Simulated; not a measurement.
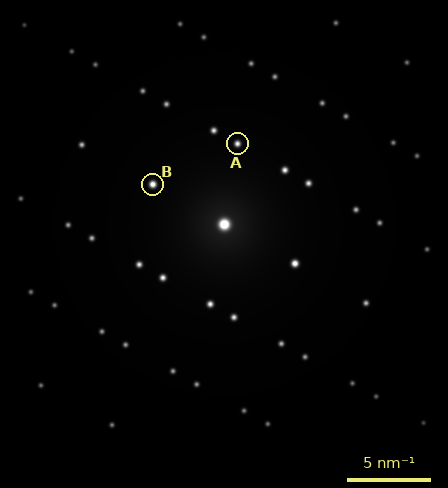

Simulated selected-area electron diffraction pattern (120 kV, kinematic approximation, thin crystal, B = 0.5 Å² for all atoms). Two individuals of a reflection twin are superposed (a geometric construction: whether this twin forms is not tested). Crystal: Fe, space group Fm-3m (No. 225), a = 3.53 Å, zone axis [110]. Structure: the input geometry of an electronic-structure calculation (not necessarily at equilibrium).

In the first individual spot A is -1 1 -1 and spot B is -1 1 1.

> On which plane is the crystal twinned?

(1-1-1). The spot positions of the combined pattern are mirror-symmetric about the row through 1 -1 -1 (d = 2.040 Å), which both individuals share, while a single individual has only symmetry 2mm without that mirror line. Friedel's law adds the mirror line at right angles, so a twin on (1-12) would give the same picture; the more widely spaced plane was used.

> Which other reflections coincide?

Off the common row, 2 -2 4 and their kin fall on spots of the second individual; about 22 % of the first individual's visible spots are shared.

Cost: the run behind this needed 1.7 s (wall time) on 2 threads of Arm Neoverse V1. Launch command: `dft run input.yaml --threads 2 --pin off --max-ram 5120MiB --backend cpu --events-out ev --progress --plain --runs-dir out`. The host was shared, so the time is rough. The program was a development build.
